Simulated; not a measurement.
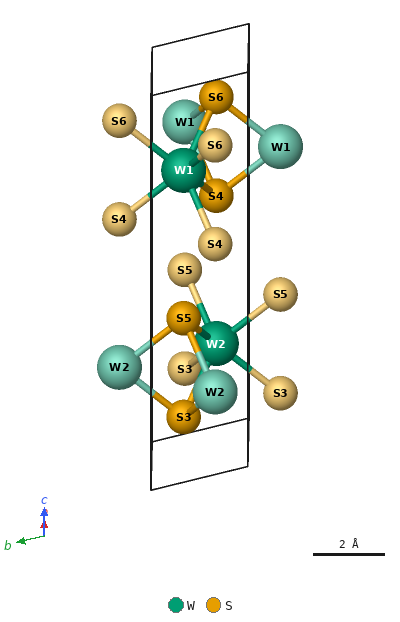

**Figure 1.** The structure (ball-and-stick view of the cell of the calculation, seen at an oblique angle; neighbours outside the cell are drawn fainter; atoms are numbered from 1 in the order of the input). An atom can appear more than once, as a periodic image. Near neighbours in the periodic cell (some may lie outside the picture): W has 6 S at 2.41 Å; S has 3 W at 2.41 Å.

Band-structure calculation of WS2 (part 1 of 2)

The run: band-structure calculation of WS2 (P6₃/mmc, 6 atoms in the cell). Method and program: DFT, HSE06, plane waves, PAW, no spin polarisation (unnamed code).

The structure derives from a Materials Project entry. The geometry comes from this level: r2scan-rvv10. Figures and captions count atoms from 1; the log counts them from 0 in places.

**Log**
```
Warning: output.stress: scf.convergence.dr2_threshold = 1e-7 eV (the SCF's general default) is looser than the 6e-10 eV advised for a printed stress (1e-10 eV for each atom of the cell: 6). What an SCF threshold leaves in a stress goes as its square root, and in the free energy as the threshold itself, and one threshold admits the most on a small cell: of the crystals measured, under no hybrid functional and no lock of the moments, on runs that ended without the residual-converged pass, on stresses that held no estimate of that error, the worst erred by over 100 MPa in a component at 1e-7 eV an atom and by under 5 at 1e-10. Set scf.convergence.dr2_threshold to 6e-10 eV or tighter. The threshold is an SCF's pass mark: one that does not reach it within its budget of iterations ends unconverged, or closes short of it on a stop that the run arms, and scf.convergence.dr2_threshold's page says what that costs each kind of run
Warning: output.stress: scf.exx.energy_threshold = 1e-6 eV is looser than the 6e-8 eV advised for a stress under a hybrid functional (1e-8 eV for each atom of the cell: 6). Every SCF of the exchange loop can meet its threshold on dr2 while the loop round them stops early: no threshold on dr2 bounds what that leaves in the stress. Set scf.exx.energy_threshold to 6e-8 eV or tighter. The threshold is the loop's pass mark: a loop that does not reach it within its budget of cycles ends unconverged, and scf.exx.energy_threshold's page has the law
scf.n_extra_bands = 5 over 26 filled bands (N_el = 52.0): the run solves 31 bands
Engine: dft, x86_64-unknown-linux-gnu
Pseudopotentials: kind: paw
Pseudopotential: W, paw, valence charge 14, recommended cutoff 420 eV (normal), W.paw
Pseudopotential: S, paw, valence charge 6, recommended cutoff 420 eV (normal), S.paw
Functional definition: HSE06
  parameter a = 0.25
  parameter omega = 0.11/bohr
  exchange = pbe_x - a*pbe_x_sr(omega) + a*exact_x_sr(omega)
  correlation = pbe_c
davidson cushion auto → on  (no smearing: the cushion is to keep the highest requested band from converging to the state above it; pin scf.eigensolver.cushion to override)
Crystal: 6 atoms, lattice volume = 108.701 Å³
Basis set: ecut = 420 eV, 2105 PW (Γ), exchange–correlation on 48×48×180 points (8 copies of the dense FFT grid, shifted against one another)
Bands: 31, of which v1, the nominal top of the filled ones, is band 26 counted from 1 (25 counted from 0)
Symmetry: 24 space group operations
Space group: P63/mmc (ITA 194), of the structure as read, at distance tolerance 4.8e-5 Å
k-points: 14 of 72
Non-local potential: W, projectors of the file, l = 0: 3, l = 1: 2, l = 2: 2, l = 3: 1
Non-local potential: S, projectors of the file, l = 0: 2, l = 1: 2, l = 2: 2
PAW form: soft (Blöchl's): semilocal exchange-correlation on the pseudo side does not see the compensation charge
PAW frozen core: W, regenerated for the run's functional, and the local potential with it (the file was generated under x = pbe(κ = 0.804, μ = 0.2195149727645171), c = pbe(β = 0.06672455060314922))
PAW frozen core: S, regenerated for the run's functional, and the local potential with it (the file was generated under x = pbe(κ = 0.804, μ = 0.2195149727645171), c = pbe(β = 0.06672455060314922))
PAW one-centre angular grid: W, 590 points (default); XC on 64 Gauss nodes
PAW one-centre angular grid: S, 110 points (default); XC on 64 Gauss nodes
Initial density: superposition of atomic densities (neutral atoms: chi_scale 0, normalization atom), corrected by the library's trained network
Initial wavefunctions: pseudopotential atomic-orbital guess
Functional: x = pbe(κ = 0.804, μ = 0.2195149727645171), c = pbe(β = 0.06672455060314922), warm-up for x = pbe(κ = 0.804, μ = 0.2195149727645171) + 0.25 (exact − pbe) at short range (hse, ω = 0.20786987370883472 Å⁻¹), c = pbe(β = 0.06672455060314922); HSE06 as pw.x's `hse` composes it (authors' and Libxc's form: `xc: wpbeh`)
SCF iter   1: F=—  HF=-24382.767856 eV  |F-HF|=—  |Δ(HF+E_count)|=         —  Δρ=5.71e-3  dr2=1.65e-2  ethr=1.77e-3  ⟨swp⟩=6.4  Hψ=1913  notcnv=0
preconditioner: auto → none  [insulator: Δε(μ)=1.031 eV  Ē_g=8.331 eV  n_scr=26 (ndim 8)  ℏωp=21.4 eV  f_vac=0.024]
SCF iter   2: F=—  HF=-24382.776119 eV  |F-HF|=—  |Δ(HF+E_count)|=   8.26e-3  Δρ=3.37e-3  dr2=2.04e-2  ethr=3.16e-5  ⟨swp⟩=4.4  Hψ=1407  notcnv=0
SCF iter   3: F=—  HF=-24382.777048 eV  |F-HF|=—  |Δ(HF+E_count)|=   9.28e-4  Δρ=2.46e-3  dr2=1.32e-2  ethr=3.16e-5  ⟨swp⟩=3.8  Hψ=1168  notcnv=0
SCF iter   4: F=—  HF=-24382.776714 eV  |F-HF|=—  |Δ(HF+E_count)|=   3.34e-4  Δρ=1.03e-3  dr2=1.53e-3  ethr=2.55e-5  ⟨swp⟩=2.4  Hψ=974  notcnv=0
iter 5 solved again at ethr=2.14e-8 eV; its pass at ethr=2.94e-6 eV (dr2=1.11e-5 eV) is discarded
SCF iter   5: F=-24382.777062 eV  HF=-24382.777044 eV  |F-HF|=1.79e-5  |Δ(HF+E_count)|=   3.30e-4  Δρ=1.76e-4  dr2=1.09e-5  ethr=2.14e-8  ⟨swp⟩=3.6  Hψ=2278  notcnv=0
SCF 1 stopped early in 5 iterations: F = -24382.777062 eV  dr2 = 1.09e-5
  greatest PAW one-centre occupation: 0.999 electrons in one spin orbital (limit 2), on the W atom at site 1 (counted from 0), in its partial waves of l = 0
Initial density: handed on by an earlier stage of this run
Initial wavefunctions: those handed on with the density
Functional: x = pbe(κ = 0.804, μ = 0.2195149727645171) + 0.25 (exact − pbe) at short range (hse, ω = 0.20786987370883472 Å⁻¹), c = pbe(β = 0.06672455060314922); HSE06 as pw.x's `hse` composes it (authors' and Libxc's form: `xc: wpbeh`)
Exchange kernel: α = 0.2500, screened, ω = 0.2079 Å⁻¹, Wigner–Seitz truncation, v(0) = 1044.3626 eV·Å³, q-mesh 6×6×2, nearest image of the exchange supercell L = 19.02 Å, pair-density grid 15×15×60, without the augmentation charges, whose exchange is taken in its separable form by FFT convolution over the k-point mesh (sized by the pseudopotential files, 20×20×90 at the most), smooth part of the exact exchange by density-matrix convolution
Frozen-core exchange: fock
SCF iter   1: F=—  HF=-24386.889717 eV  |F-HF|=—  |Δ(HF+E_count)|=         —  Δρ=6.72e-3  dr2=8.38e-2  ethr=2.10e-7  ⟨swp⟩=7.3  Hψ=2548  notcnv=0
preconditioner: auto → none  [insulator: Δε(μ)=1.535 eV  Ē_g=9.739 eV  n_scr=26 (ndim 8)  ℏωp=21.4 eV  f_vac=0.020]
SCF iter   2: F=—  HF=-24386.885035 eV  |F-HF|=—  |Δ(HF+E_count)|=   4.68e-3  Δρ=5.09e-3  dr2=1.05e-1  ethr=2.10e-7  ⟨swp⟩=6.6  Hψ=2200  notcnv=0
SCF iter   3: F=—  HF=-24386.866453 eV  |F-HF|=—  |Δ(HF+E_count)|=   1.86e-2  Δρ=1.84e-3  dr2=5.04e-3  ethr=2.10e-7  ⟨swp⟩=5.9  Hψ=2035  notcnv=0
SCF iter   4: F=—  HF=-24386.879169 eV  |F-HF|=—  |Δ(HF+E_count)|=   1.27e-2  Δρ=1.29e-3  dr2=1.96e-3  ethr=2.10e-7  ⟨swp⟩=4.6  Hψ=1772  notcnv=0
SCF iter   5: F=—  HF=-24386.878651 eV  |F-HF|=—  |Δ(HF+E_count)|=   5.17e-4  Δρ=4.25e-4  dr2=1.29e-4  ethr=2.10e-7  ⟨swp⟩=4.3  Hψ=1525  notcnv=0
SCF iter   6: F=—  HF=-24386.879120 eV  |F-HF|=—  |Δ(HF+E_count)|=   4.68e-4  Δρ=1.68e-4  dr2=3.18e-5  ethr=1.69e-7  ⟨swp⟩=3.7  Hψ=1311  notcnv=0
SCF iter   7: F=-24386.879110 eV  HF=-24386.879110 eV  |F-HF|=7.86e-8  |Δ(HF+E_count)|=   9.45e-6  Δρ=1.69e-5  dr2=1.55e-6  ethr=5.85e-8  ⟨swp⟩=3.0  Hψ=1127  notcnv=0
SCF 2 stopped early in 7 iterations: F = -24386.879110 eV  dr2 = 1.55e-6
  Residual-converged pass: ⟨swp⟩=4.0  Hψ=1463  notcnv=0  max |occ|·‖R‖ = 6.6e-6 eV (tolerance 6.7e-6 eV)  dr2=1.56e-6  dr2_onsite=9.32e-9  max |Δocc| = 0.0e0
hybrid outer 1: dexx = +1.717e-2 eV, tail = 2.21e-5 eV
Exchange kernel: α = 0.2500, screened, ω = 0.2079 Å⁻¹, Wigner–Seitz truncation, v(0) = 1044.3626 eV·Å³, q-mesh 6×6×2, nearest image of the exchange supercell L = 19.02 Å, pair-density grid 15×15×60, without the augmentation charges, whose exchange is taken in its separable form by FFT convolution over the k-point mesh (sized by the pseudopotential files, 20×20×90 at the most), smooth part of the exact exchange by density-matrix convolution
Frozen-core exchange: fock
SCF iter   1: F=—  HF=-24386.879089 eV  |F-HF|=—  |Δ(HF+E_count)|=         —  Δρ=5.16e-5  dr2=1.53e-6  ethr=2.13e-7  ⟨swp⟩=3.1  Hψ=1104  notcnv=0
preconditioner: auto → none  [insulator: Δε(μ)=1.579 eV  Ē_g=9.678 eV  n_scr=26 (ndim 8)  ℏωp=21.4 eV  f_vac=0.022]
SCF iter   2: F=—  HF=-24386.879089 eV  |F-HF|=—  |Δ(HF+E_count)|=   5.23e-7  Δρ=1.81e-5  dr2=2.81e-7  ethr=2.59e-9  ⟨swp⟩=3.6  Hψ=1271  notcnv=0
SCF iter   3: F=—  HF=-24386.879090 eV  |F-HF|=—  |Δ(HF+E_count)|=   1.53e-6  Δρ=7.16e-6  dr2=3.86e-8  ethr=2.31e-10  ⟨swp⟩=4.6  Hψ=1332  notcnv=0
SCF iter   4: F=—  HF=-24386.879090 eV  |F-HF|=—  |Δ(HF+E_count)|=   1.14e-8  Δρ=8.32e-7  dr2=2.11e-8  ethr=6.51e-11  ⟨swp⟩=3.0  Hψ=1059  notcnv=0
SCF iter   5: F=—  HF=-24386.879090 eV  |F-HF|=—  |Δ(HF+E_count)|=   1.33e-7  Δρ=2.25e-6  dr2=5.82e-9  ethr=1.86e-12 (applied; sched 1.00e-12)  ⟨swp⟩=6.1  Hψ=1722  notcnv=0
SCF iter   6: F=—  HF=-24386.879090 eV  |F-HF|=—  |Δ(HF+E_count)|=   1.42e-9  Δρ=1.75e-7  dr2=3.31e-9  ethr=1.48e-12 (applied; sched 1.00e-12)  ⟨swp⟩=4.0  Hψ=1366  notcnv=0
SCF iter   7: F=-24386.879090 eV  HF=-24386.879090 eV  |F-HF|=2.69e-10  |Δ(HF+E_count)|=   1.38e-8  Δρ=6.68e-7  dr2=4.78e-10  ethr=1.59e-12 (applied; sched 1.00e-12)  ⟨swp⟩=5.5  Hψ=1352  notcnv=0
SCF 3 converged in 7 iterations: F = -24386.879090 eV  dr2 = 4.78e-10
  Residual-converged pass: ⟨swp⟩=2.1  Hψ=858  notcnv=0  max |occ|·‖R‖ = 7.3e-7 eV (tolerance 7.7e-7 eV)  dr2=4.78e-10  dr2_onsite=1.27e-11  max |Δocc| = 0.0e0
  greatest PAW one-centre occupation: 0.998 electrons in one spin orbital (limit 2), on the W atom at site 1 (counted from 0), in its partial waves of l = 0
```

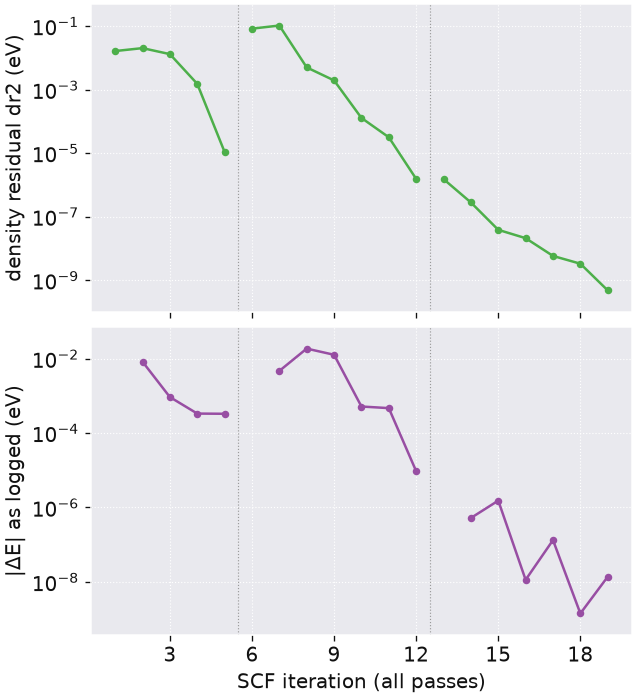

**Figure 2.** Convergence of the self-consistent field: density residual dr2 and size of the energy change against the SCF iteration. The run starts with a semilocal functional; after that each stretch between dotted lines is one SCF of the hybrid functional between two exact rebuilds of the exchange operator by the outer loop. Early passes are stopped at a loose threshold. The passes take 5, 7 and 7 iterations.

```
hybrid outer 2: dexx = +2.552e-6 eV, tail = 9.46e-9 eV, Δε = 1.38e-3 eV (about 2.82e-5 eV left of the loop's levels), ΔF = 3.10e-3 eV/Å (tail 3.09e-4)
NSCF: frozen V_eff on 7 k-points
hybrid SCF converged: 2 outer / 14 inner (+5 warm-up), last move |dexx| = 2.55e-6 eV, tail = 9.46e-9 eV
Stability not checked: this state was not tested for a lower state beside it, because the functional holds exact exchange (a hybrid, or Hartree-Fock), whose exchange loop this test does not read (fock_operator; see scf.lower_state_search)
Free energy (F): -24386.879091 eV
Frozen-core exchange: fock
Harris-Foulkes:  -24386.879091 eV  (|F-HF|=2.69e-10)
Internal energy: -24386.879091 eV  (E = F + TS)
E sigma→0 (E₀):  -24386.879091 eV
Fermi energy:    11.037567 eV
--- Per-component energies (eV) ---
  E_band       = -479.496525
  E_kinetic    = 1328.840930
  E_local      = -3618.275059  (includes V_loc(G=0)·N_el)
  E_nonlocal   = 115.887162
  E_hartree    = 1438.960587
  E_xc         = -738.045651
  E_vxc        = -662.055755  (∫ρ·V_xc dr)
  E_exx        = -126.668693  (= α·E_x^exact, valence–valence)
  E_paw        = -19587.489564  (= ΣΔE_a)
  E_vpaw       = -268.477911  (= ΣTr[D̂ρ^β])
  E_aug_tail   = -0.000126  (compensation charges beyond the density's cutoff)
  E_ewald      = -3193.869607
  E_core_change = -6.219070  (= ΣΔE_core)
  E_smearing   = -0.000000  (= −TS)
  E_closure    = 0.000000  (closes the sum)
  Σ components = -24386.879091   (vs F -24386.879091, Δ=0.00e0)
--- Forces (eV/Å), atoms counted from 1 ---
  atom   1  W     -0.00000000     0.00000000    -0.00000000
  atom   2  W     -0.00000000    -0.00000000     0.00000000
  atom   3  S      0.00000000     0.00000000     0.28624795
  atom   4  S     -0.00000000    -0.00000000     0.28624795
  atom   5  S     -0.00000000     0.00000000    -0.28624795
  atom   6  S      0.00000000    -0.00000000    -0.28624795
  max |Σ_I F_I| component: 2.08e-17 eV/Å
--- Stress (GPa, compression-positive) ---
       -1.584237       0.000000       0.000000
        0.000000      -1.584237       0.000000
        0.000000       0.000000      -0.347735
  P = ⅓ Tr σ = -1.1721 GPa (-11.721 kbar)
--- Band table (eV; the first three rows and the last of 14) ---
  k-point 0: bands = ["-67.4223", "-67.4223", "-30.3238", "-30.3236", "-30.1094", "-30.1094", "-30.1094", "-30.1094", "-6.2397", "-6.0333", "-4.5058", "-4.1068", "2.6143", "3.6335", "6.8619", "7.0479", "7.0479", "7.0620", "7.0620", "8.4861", "8.4861", "8.5352", "8.5352", "9.1434", "9.8238", "11.0376", "14.0167", "14.0167", "14.0255", "14.0255", "14.0691"]
  k-point 1: bands = ["-67.4223", "-67.4223", "-30.3237", "-30.3237", "-30.1095", "-30.1095", "-30.1095", "-30.1095", "-6.1459", "-6.1459", "-4.3001", "-4.3001", "3.0616", "3.0616", "7.0549", "7.0549", "7.0549", "7.0549", "7.8202", "7.8202", "8.5106", "8.5106", "8.5106", "8.5106", "10.6801", "10.6801", "14.0099", "14.0099", "14.0099", "14.0099", "14.1680"]
  k-point 2: bands = ["-67.4165", "-67.4165", "-30.3037", "-30.3035", "-30.2211", "-30.2211", "-30.1353", "-30.1352", "-5.7447", "-5.5397", "-4.3054", "-3.9539", "3.1942", "4.1968", "5.9304", "5.9874", "6.1835", "7.1041", "7.5118", "7.5479", "7.7990", "7.8609", "8.3885", "9.2523", "9.7146", "10.1452", "13.2182", "13.6786", "13.8750", "13.8953", "13.9127"]
  k-point 13: bands = ["-67.3962", "-67.3962", "-30.4256", "-30.4256", "-30.4001", "-30.4001", "-30.2327", "-30.2327", "-3.3984", "-3.3984", "-3.3044", "-3.3044", "3.8159", "3.8159", "4.2252", "4.2252", "5.2631", "5.2631", "5.7111", "5.7111", "6.7422", "6.7422", "7.5273", "7.5273", "10.3603", "10.3603", "12.7171", "12.7171", "14.4317", "14.4317", "15.2489"]
```

**File bands.tsv**
```
# k_distance	band_0	band_1	band_2	band_3	band_4	band_5	band_6	band_7	band_8	band_9	band_10	band_11	band_12	band_13	band_14	band_15	band_16	band_17	band_18	band_19	band_20	band_21	band_22	band_23	band_24	band_25	band_26	band_27	band_28	band_29	band_30
# fermi_ev = 11.037567
# lock_threshold_ev = 1e-6
# [0, 0, 0] at k_distance = 0.000000
# [0.5, 0, 0] at k_distance = 1.144373
# [0.3333333333, 0.3333333333, 0] at k_distance = 1.805077
# [0, 0, 0.5] at k_distance = 3.150208
# [0.5, 0, 0.5] at k_distance = 4.294581
# [0.3333333333, 0.3333333333, 0.5] at k_distance = 4.955285
# [0.171875, 0.174479, 0] at k_distance = 5.638189
# levels_relative_to = fermi_ev
# free_energy_ev = -24386.879091
# largest_residual_norms_ev = 6.755e-4 6.720e-4 1.066e-4 1.080e-4 1.131e-4 1.078e-4 1.109e-4 1.114e-4 2.833e-4 4.498e-4 5.546e-4 5.993e-4 3.392e-4 3.904e-4 1.020e-3 9.349e-4 9.638e-4 8.172e-4 8.623e-4 2.938e-3 1.517e-3 1.141e-3 1.142e-3 7.608e-4 2.095e-3 1.577e-3 1.504e-3 1.519e-3 1.816e-3 1.817e-3 2.003e-3
0.000000	-78.459875	-78.459874	-41.361328	-41.361182	-41.147012	-41.147012	-41.147006	-41.147006	-17.277304	-17.070887	-15.543386	-15.144378	-8.423269	-7.404113	-4.175665	-3.989666	-3.989666	-3.975527	-3.975527	-2.551420	-2.551420	-2.502414	-2.502414	-1.894152	-1.213735	0.000000	2.979108	2.979108	2.987936	2.987936	3.031583
1.144373	-78.436619	-78.436616	-41.582628	-41.582528	-41.280127	-41.279950	-41.249467	-41.249427	-14.841727	-14.746270	-14.569792	-14.484030	-8.172569	-7.911816	-6.669058	-6.444355	-6.094753	-5.442790	-4.620844	-4.544079	-3.301286	-3.141667	-2.295356	-2.121781	-1.915677	-1.735504	2.919371	2.962309	3.282061	3.533921	3.926476
1.805077	-78.433719	-78.433719	-41.463124	-41.463124	-41.437701	-41.437671	-41.270200	-41.270200	-14.435989	-14.435989	-14.341914	-14.341914	-7.289350	-7.143766	-6.828261	-6.828261	-5.886900	-5.671954	-5.162875	-5.162875	-4.575543	-4.575543	-3.367272	-3.367272	-0.761651	-0.578346	1.679305	1.679305	2.878872	4.092732	4.134805
3.150208	-78.459876	-78.459876	-41.361251	-41.361251	-41.147032	-41.147032	-41.147032	-41.147032	-17.183440	-17.183440	-15.337661	-15.337661	-7.975922	-7.975922	-3.982701	-3.982701	-3.982701	-3.982701	-3.217328	-3.217328	-2.526942	-2.526942	-2.526942	-2.526942	-0.357438	-0.357438	2.972303	2.972303	2.972303	2.972303	3.130441
```

Cost: the HSE06 single point behind this (6 atoms in its input) took 65 s of wall time on 4 threads of Intel Xeon Platinum 8259CL (Skylake/Cascade Lake), with a peak memory of 1.8 GiB. Launch command: `dft run input.yaml --threads 4 --pin off --max-ram 5529MiB --backend cpu --events-out ev --progress --plain --runs-dir out`. The host was shared, and the unnamed code was a development build.
